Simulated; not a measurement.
# BP (P6_3mc): single point with PBE

Aim: the single point of BP with PBE.

Program: an electronic-structure code. These are calculated values, not measurements. Logs are shortened: lines on timing, memory, paths and dates and some standing lists are left out, and cuts for length are marked.

## (1) The structure

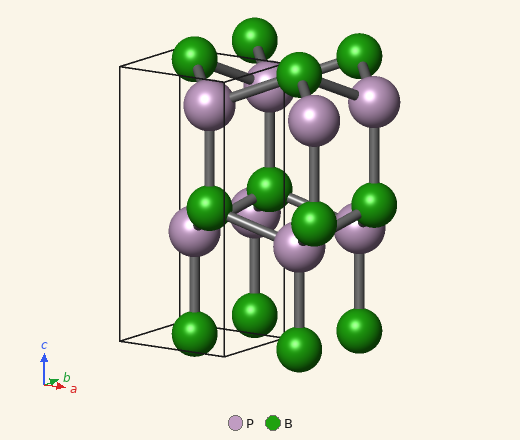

The structure, seen slightly off an axis (phosphorus pink, boron green).

Measurements of this composition are mostly on another form, of space group No. 216.

## (2) Single point, PBE

input.yaml

```yaml
crystal:
  lattice:
    - [3.1883156361, 0.0, 0.0]
    - [-1.5941578181, 2.7611623362, 0.0]
    - [0.0, 0.0, 5.29007353]
  atoms:
    - { symbol: P, position: [0.3333333333, 0.6666666667, 0.37459266] }
    - { symbol: P, position: [0.6666666667, 0.3333333333, 0.87459266] }
    - { symbol: B, position: [0.3333333333, 0.6666666667, 0.00040734] }
    - { symbol: B, position: [0.6666666667, 0.3333333333, 0.50040734] }
kpoints:
  mp_grid: { grid: [6, 6, 3] }
scf:
  occupations: { method: fermi_dirac, width: 0.03 }
hamiltonian:
  xc: pbe
  pseudopotentials: { kind: all_electron, lapw: { basis_error: 0.002 } }
output:
  forces: true
  stress: true
  eigenvalues: true
```

Potentials or basis: all-electron LAPW, scalar-relativistic.

On the command line:

```sh
$ dft run input.yaml --threads 2 --pin off --max-ram 6144MiB --backend cpu --events-out ev --progress --plain --runs-dir out
```

The log of the run:

```text
Warning: RAYON_NUM_THREADS=2 ignored (pool sized by the plan → 2); use --threads N
LAPW: plane waves up to 8.193 Å⁻¹, error target 2.0e-3 eV per atom; small_component_spin mean_spin; B in spheres of 0.905 Å, 5 of its electrons in bands, Dirac shells []; P in spheres of 1.052 Å, 13 of its electrons in bands, Dirac shells [] (how accurate: hamiltonian.pseudopotentials.lapw.basis_error, Limitations)
Engine: dft, aarch64-unknown-linux-gnu
Pseudopotentials: kind: all_electron
Pseudopotential: P, LAPW, valence charge 13, lapw/all_electron/scalar/gaussian/P, Koelling and Harmon's equation, gaussian nucleus
Pseudopotential: B, LAPW, valence charge 5, lapw/all_electron/scalar/gaussian/B, Koelling and Harmon's equation, gaussian nucleus
Functional definition: PBE
  parameter kappa = 0.804
  parameter beta = 0.06672455060314922
  exchange = pbe_x(kappa = kappa, mu = beta*pi^2/3)
  correlation = pbe_c(beta = beta)
Crystal: 4 atoms, lattice volume = 46.571 Å³
Basis set: ecut = 255.74455037634777 eV, 403 PW (Γ), exchange–correlation at level 2
Bands: 22, of which v1, the nominal top of the filled ones, is band 18 counted from 1 (17 counted from 0)
Symmetry: 12 space group operations
Space group: P63mc (ITA 186), of the structure as read, at distance tolerance 3.6e-5 Å
k-points: 14 of 108 (time reversal used)
Non-local potential: P, projectors of the file, none
Non-local potential: B, projectors of the file, none
Initial density: superposition of atomic densities (chi_scale 0.1, normalization cell, long waves kept (reshape's long-wave potential 0.00 eV rms))
Initial wavefunctions: plane waves of lowest kinetic energy (no species holds an atomic orbital)
Functional: x = pbe(κ = 0.804, μ = 0.2195149727645171), c = pbe(β = 0.06672455060314922)
iter 1 solved again at ethr=1.08e-2 eV; its pass at ethr=1.00e-1 eV (dr2=3.88e0 eV) is discarded
SCF iter   1: F=—  HF=-19973.336173 eV  |F-HF|=—  |Δ(HF+E_count)|=         —  Δρ=8.64e-2  dr2=3.89e0  ethr=1.08e-2  ⟨swp⟩=2.1  Hψ=2262  notcnv=0
preconditioner: auto → Resta (q_TF=auto, 2.614 Å⁻¹)  ε∞=4.9  [insulator: Δε(μ)=1.925 eV  Ē_g=10.968 eV  σ=0.030 eV  W_gap=1.00  n_scr=22 (ndim 8)  ℏωp=21.8 eV  f_vac=0.000  D(μ)=0.00/eV (n_scr^D=0)  ε∞_Penn≈4.9]
SCF iter   2: F=—  HF=-19972.222953 eV  |F-HF|=—  |Δ(HF+E_count)|=    1.11e0  Δρ=4.18e-2  dr2=8.89e-1  ethr=1.08e-2  ⟨swp⟩=2.3  Hψ=832  notcnv=0
SCF iter   3: F=—  HF=-19971.984412 eV  |F-HF|=—  |Δ(HF+E_count)|=   2.39e-1  Δρ=1.41e-2  dr2=1.19e-1  ethr=2.47e-3  ⟨swp⟩=3.0  Hψ=861  notcnv=0
iter 4 solved again at ethr=9.96e-6 eV; its pass at ethr=3.30e-4 eV (dr2=3.59e-3 eV) is discarded
SCF iter   4: F=—  HF=-19971.965126 eV  |F-HF|=—  |Δ(HF+E_count)|=         —  Δρ=2.53e-3  dr2=3.54e-3  ethr=9.96e-6  ⟨swp⟩=2.1  Hψ=1510  notcnv=0
the basis was enlarged: its passes take 1.4 MiB over the memory plan, 2 of 2 planned eigensolver slots
SCF iter   5: F=—  HF=-19971.967715 eV  |F-HF|=—  |Δ(HF+E_count)|=   2.59e-3  Δρ=6.59e-4  dr2=1.70e-4  ethr=9.83e-6  ⟨swp⟩=3.0  Hψ=886  notcnv=0
SCF iter   6: F=—  HF=-19971.967962 eV  |F-HF|=—  |Δ(HF+E_count)|=   2.47e-4  Δρ=1.65e-4  dr2=1.17e-5  ethr=4.72e-7  ⟨swp⟩=3.0  Hψ=885  notcnv=0
SCF iter   7: F=—  HF=-19971.967989 eV  |F-HF|=—  |Δ(HF+E_count)|=   2.69e-5  Δρ=2.64e-5  dr2=3.03e-7  ethr=3.26e-8  ⟨swp⟩=3.0  Hψ=881  notcnv=0
SCF iter   8: F=-19971.967989 eV  HF=-19971.967989 eV  |F-HF|=3.19e-8  |Δ(HF+E_count)|=   5.39e-7  Δρ=7.90e-6  dr2=2.58e-8  ethr=8.41e-10  ⟨swp⟩=3.0  Hψ=860  notcnv=0
SCF 1 converged in 8 iterations: F = -19971.967989 eV  dr2 = 2.58e-8
SCF converged after 8 iterations
Free energy (F): -19971.967989 eV
Harris-Foulkes:  -19971.967989 eV  (|F-HF|=3.19e-8)
Internal energy: -19971.967989 eV  (E = F + TS)
E sigma→0 (E₀):  -19971.967989 eV
Fermi energy:    11.073632 eV
--- Per-component energies (eV) ---
  E_band       = -2526.385451
  E_kinetic    = 20032.799645
  E_xc         = -1487.419167
  E_electrostatic = -38517.348467  (all electrons and nuclei)
  E_smearing   = -0.000000  (= −TS)
  E_closure    = 0.000000  (closes the sum)
  E_atoms      = -19946.222652  (free atoms, spherical and without spin; not in F)
  Σ components = -19971.967989   (vs F -19971.967989, Δ=0.00e0)
  Basis errors (estimates in eV, not in F): energy 1.3e-3 per atom: plane waves 1.3e-3 (7.5e-4 summed), levels above the bands 1.0e-64, relativity 7.8e-9, radial functions 4.6e-5, core shells 3.6e-13; eigenvalues (radial functions only) 4.5e-6; not estimated: angular momenta, meshes, grids; target (lapw.basis_error) 2.0e-3; muffin-tin radii B 0.905 Å, P 1.052 Å
--- Forces (eV/Å), atoms counted from 1 ---
  atom   1  P      0.00000000     0.00000000     0.00654678
  atom   2  P     -0.00000000    -0.00000000     0.00654678
  atom   3  B      0.00000000     0.00000000    -0.00655766
  atom   4  B     -0.00000000    -0.00000000    -0.00655766
  max |Σ_I F_I| component: 2.18e-5 eV/Å
--- Stress (GPa, compression-positive) ---
        1.905727      -0.000000       0.000000
       -0.000000       1.905727       0.000000
        0.000000       0.000000       1.424523
  P = ⅓ Tr σ = 1.7453 GPa (17.453 kbar)
--- Band table (eV; the first three rows and the last of 14) ---
  k-point 0: bands = ["-162.7018", "-162.7018", "-158.1175", "-158.1175", "-108.5977", "-108.5976", "-108.5915", "-108.5915", "-108.5914", "-108.5914", "-5.2498", "-2.0115", "1.1833", "8.4399", "8.4399", "10.1205", "10.5595", "10.5595", "13.3055", "13.3055", "13.7583", "13.7729"]
  k-point 1: bands = ["-162.7018", "-162.7018", "-158.1175", "-158.1175", "-108.5977", "-108.5976", "-108.5915", "-108.5915", "-108.5914", "-108.5914", "-4.7611", "-3.3730", "3.4381", "7.3030", "8.8233", "8.8233", "9.8137", "9.8137", "14.0180", "14.0468", "14.0468", "14.3922"]
  k-point 2: bands = ["-162.7018", "-162.7018", "-158.1175", "-158.1174", "-108.5977", "-108.5976", "-108.5915", "-108.5915", "-108.5915", "-108.5914", "-4.8016", "-1.5986", "1.5585", "6.1645", "7.6418", "8.5937", "9.4537", "9.8452", "12.8635", "14.2587", "14.3763", "15.6848"]
  k-point 13: bands = ["-162.7018", "-162.7018", "-158.1174", "-158.1174", "-108.5976", "-108.5976", "-108.5915", "-108.5915", "-108.5915", "-108.5915", "-0.6849", "-0.6849", "2.1047", "2.1047", "3.5244", "4.7669", "7.1611", "7.1611", "13.5670", "14.4799", "14.4799", "17.3045"]
```

It took 3.6 s on 2 threads of Arm Neoverse V1, shared host; peak memory 0.24 GiB.

Results:

* Free energy: -19971.9680 eV
* Pressure: 1.7 GPa
* Largest force: 0.007 eV/Å
* Band gap on the k mesh: 1.03 eV, indirect (least direct gap 2.75 eV)

Forces in eV/Å, atoms in the order of the input:
```
P    0.000  0.000  0.007
P    0.000  0.000  0.007
B    0.000  0.000 -0.007
B    0.000  0.000 -0.007
```

Levels at points of the mesh, in eV from the valence-band top:
| k point | band 15 | band 16 | band 17 | band 18 | band 19 | band 20 | band 21 | band 22 |
| --- | --- | --- | --- | --- | --- | --- | --- | --- |
| (0.00, 0.00, 0.00) | -2.12 | -0.44 | 0.00 | 0.00 | 2.75 | 2.75 | 3.20 | 3.21 |
| (0.00, -0.50, 0.00) | -6.43 | -4.36 | -4.24 | -2.07 | 1.18 | 3.75 | 4.47 | 4.73 |

Caveat: an odd mesh through Γ misses points on the zone boundary, where band edges often lie.
